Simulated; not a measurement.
C

The calculation's input:

```
crystal:
  lattice:
    - [1.2279212041, 2.1267565396, 0.0]
    - [1.2279212041, -2.1267565396, 0.0]
    - [0.0, 0.0, -7.1235273225]
  atoms:
    - { symbol: C, position: [0.1667039277, 0.8332960723, 0.0] }
    - { symbol: C, position: [0.6667039277, 0.3332960723, 0.5] }
    - { symbol: C, position: [0.8332960723, 0.1667039277, 0.0] }
    - { symbol: C, position: [0.3332960723, 0.6667039277, 0.5] }
basis:
  ecutwfc: 500
kpoints:
  mp_grid: { grid: [12, 12, 4] }
hamiltonian:
  xc: r2scan
scf:
  occupations: { method: gaussian, width: 0.05 }
output:
  forces: true
  stress: true
  eigenvalues: true
  write_density: true
  write_potential: true
  elf: true
  volumetric_format: npy
```

Run with:

```sh
dft run input.yaml --threads 2 --pin off --max-ram 5120MiB --backend cpu --events-out ev --progress --plain --runs-dir out
```

Below, planes, directions and counts refer to the conventional cell (a = 2.46 Å, b = 4.25 Å, c = 7.12 Å, α = 90.00°, β = 90.00°, γ = 90.00°).

Space group Fmmm.

Computed with DFT r2SCAN, scalar-relativistic, plane waves, PAW.

The density is the valence pseudo-density of a PAW calculation; it isn't the true density close to the nuclei.

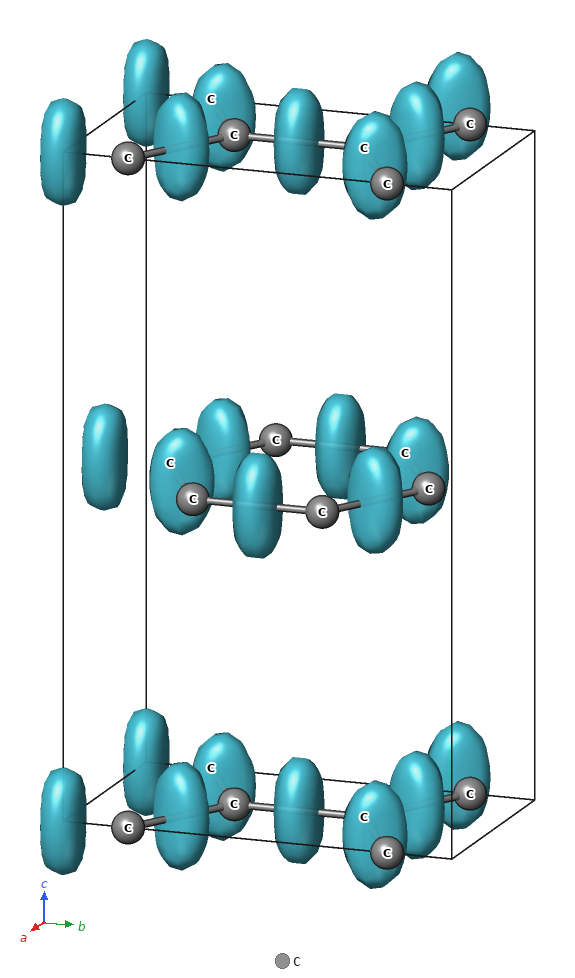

Figure 1. Isosurface of the ELF at 0.85 (cyan), seen slightly off an axis. Core shells and regions of very low density are left out. Sticks mark near contacts.

**Describe the localisation domains.**

At this value the surface marks out twelve regions between bonded C–C atoms, counted in one cell of 8 atoms. Regions shared between cells count once. Along the contacts the grid gives the following. C–C (1.42 Å): the ELF peaks at about 0.95 between the atoms.

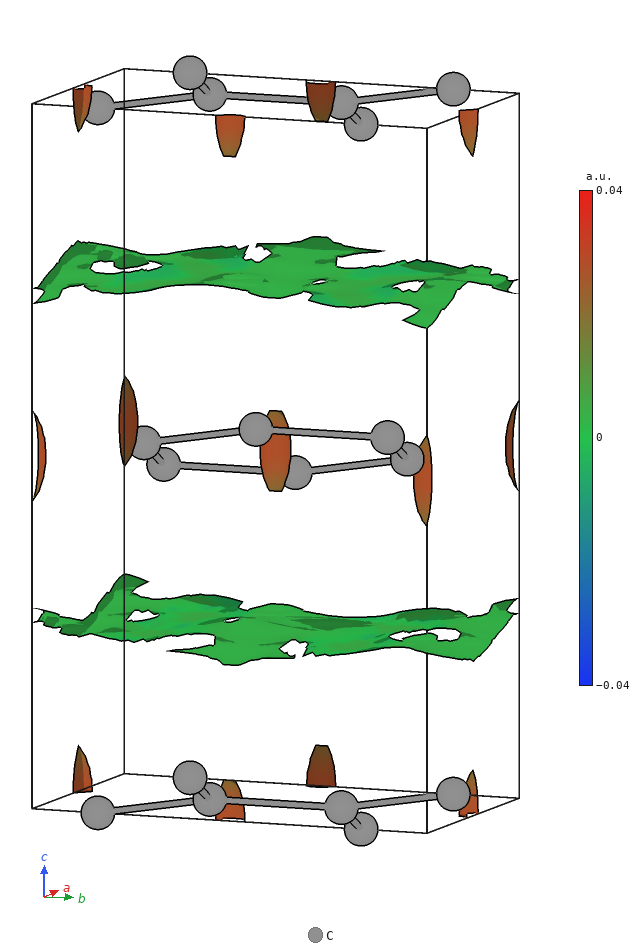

Figure 2. Non-covalent interaction (NCI) plot: the surface where the reduced density gradient is 0.4, for densities under 0.05 a.u., coloured by sign(λ₂)ρ; seen at an oblique angle.

**What holds or crowds the atoms apart from the covalent bonds?**

Between C on one side and C on the other: a weak contact (green) (×8); sheets between layers or molecules: a weak contact (green) (×2); inside the ring or cage of C: steric crowding (red) (×4).

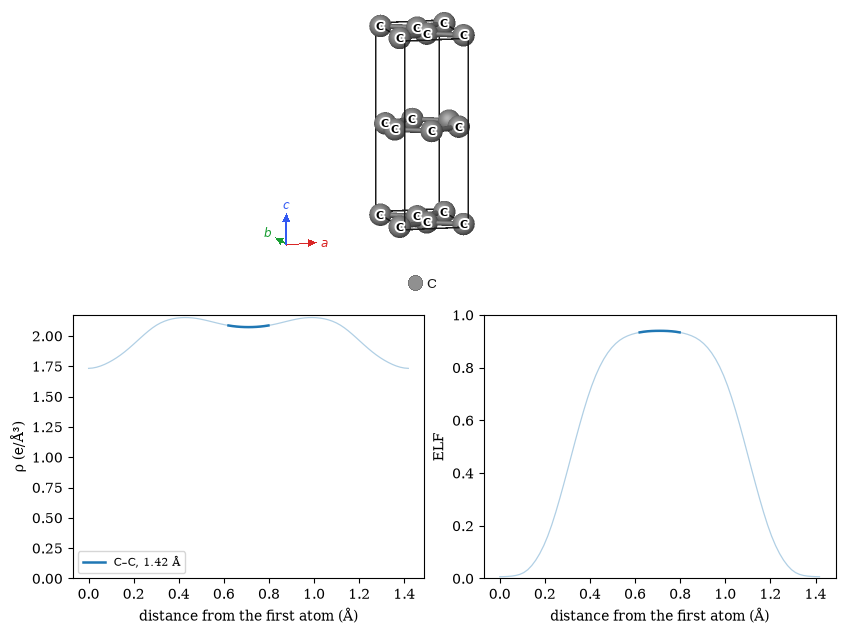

Figure 3. Valence pseudo-density and ELF along straight lines between neighbouring atoms. Thin, pale parts lie inside the atomic spheres. The structure is drawn too.

**What can be read from the curves?**

C–C (1.42 Å): the density is about 2.1 e/Å³ at the midpoint; the ELF peaks at about 0.95 between the atoms.

**Metal or insulator at this level of theory?**

It has no gap at the Fermi level at this level of theory.

The r2SCAN single point behind this (4 atoms in its input) took 3.6 s (wall time) on 2 threads of Arm Neoverse V2, with a peak memory of 0.41 GiB. The host was shared, and the program was a development build.
